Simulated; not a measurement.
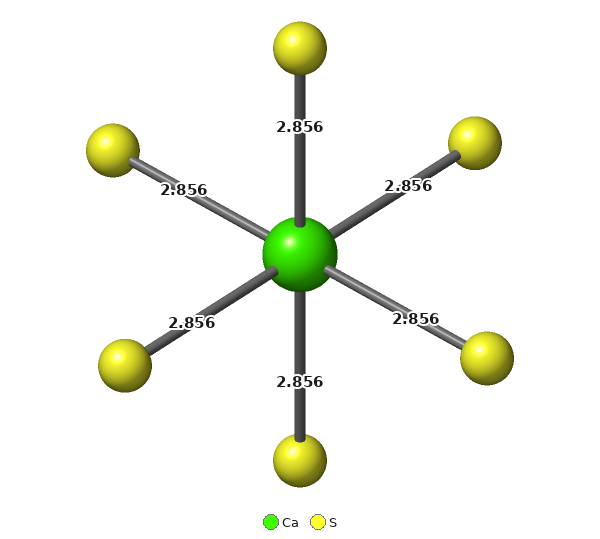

The surroundings of site Ca1 (at 0.000, 0.000, 0.000) in CaS (Fm-3m, No. 225), with bond lengths in Å.

The cell is taken from the end point of a relaxation with the program, DFT, PBE, plane waves, PAW.

```yaml
crystal:
  lattice:
    - [5.71180, 0.00000, 0.00000]
    - [0.00000, 5.71180, 0.00000]
    - [0.00000, 0.00000, 5.71180]
  atoms:
    - { symbol: Ca, position: [0.00000, 0.00000, 0.00000] }
    - { symbol: S, position: [0.50000, 0.00000, 0.00000] }
    - { symbol: Ca, position: [0.00000, 0.50000, 0.50000] }
    - { symbol: S, position: [0.50000, 0.50000, 0.50000] }
    - { symbol: Ca, position: [0.50000, 0.00000, 0.50000] }
    - { symbol: S, position: [0.00000, 0.00000, 0.50000] }
    - { symbol: Ca, position: [0.50000, 0.50000, 0.00000] }
    - { symbol: S, position: [0.00000, 0.50000, 0.00000] }
```

Bond valence s = exp((R0 − d)/b), R0 fitted to published crystal structures with b = 0.37 Å; R0 in Å: Ca2+–S 2.448.

Calculate the bond-valence sum of Ca1 from the bonds drawn.

6 × 0.332 = 1.99 v.u., against a formal valence of 2: a close match.

And over the whole structure?

```
site              x, y, z  formal valence  bond-valence sum  difference
 Ca1  0.000, 0.000, 0.000              +2              2.00        0.00
  S1  0.500, 0.000, 0.000              −2              2.00        0.00
```

These sums include all anions within 5 Å. The global instability index (root mean square of the differences over all atoms) is 0.00 v.u.: little strain. Cells relaxed with PBE tend to have slightly long bonds, which would lower such sums; a cell held at other lengths needn't follow.

Timing: the PBE relaxation behind this (2 atoms in its input) took 1.8 s on 2 threads of AMD EPYC 7R13 (Zen 3), with a peak memory of 0.45 GiB. Launch command: `dft run input.yaml --threads 2 --pin off --max-ram 29491MiB --backend cpu --events-out ev --progress --plain --runs-dir out`. The host was shared, and the program was a development build.
